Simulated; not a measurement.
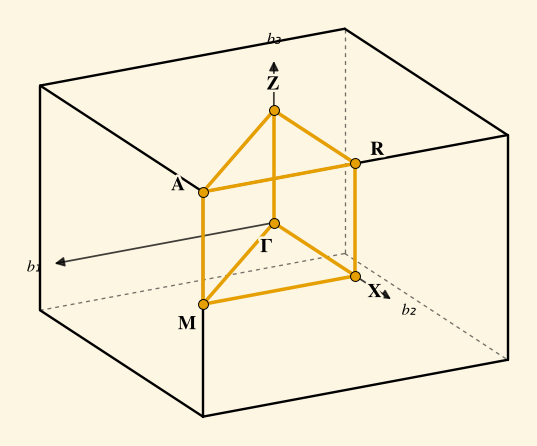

The first Brillouin zone and its special points. Crystal: MgCl2, the input geometry of an electronic-structure calculation (not necessarily at equilibrium). All values are computed from the atomic coordinates in the standard setting (tolerance 0.002 Å).

Space group No. 115, P-4m2; a = 3.933 Å, b = 3.933 Å, c = 5.664 Å, α = 90.00°, β = 90.00°, γ = 90.00°.

Labels and path follow the convention of Hinuma et al. (2017), as computed by seekpath; the arrows show the directions of the reciprocal primitive vectors b₁, b₂, b₃, in which coordinates are given; lengths include the factor 2π.

Question: List the special points with their coordinates and distances from Γ.

Answer:
```json
{"point": "Γ", "k₁": "0", "k₂": "0", "k₃": "0", "length of k (1/Å)": "0.000"}
{"point": "Z", "k₁": "0", "k₂": "0", "k₃": "1/2", "length of k (1/Å)": "0.555"}
{"point": "M", "k₁": "1/2", "k₂": "1/2", "k₃": "0", "length of k (1/Å)": "1.130"}
{"point": "A", "k₁": "1/2", "k₂": "1/2", "k₃": "1/2", "length of k (1/Å)": "1.258"}
{"point": "R", "k₁": "0", "k₂": "1/2", "k₃": "1/2", "length of k (1/Å)": "0.972"}
{"point": "X", "k₁": "0", "k₂": "1/2", "k₃": "0", "length of k (1/Å)": "0.799"}
```

Question: What is the zone's volume?

Answer: (2π)³ over the primitive cell's volume of 87.64 Å³: 2.83 Å⁻³.

The LDA single point behind this (3 atoms in its input) needed 6.7 s of wall time on one thread (processor not recorded). The program was a development build.
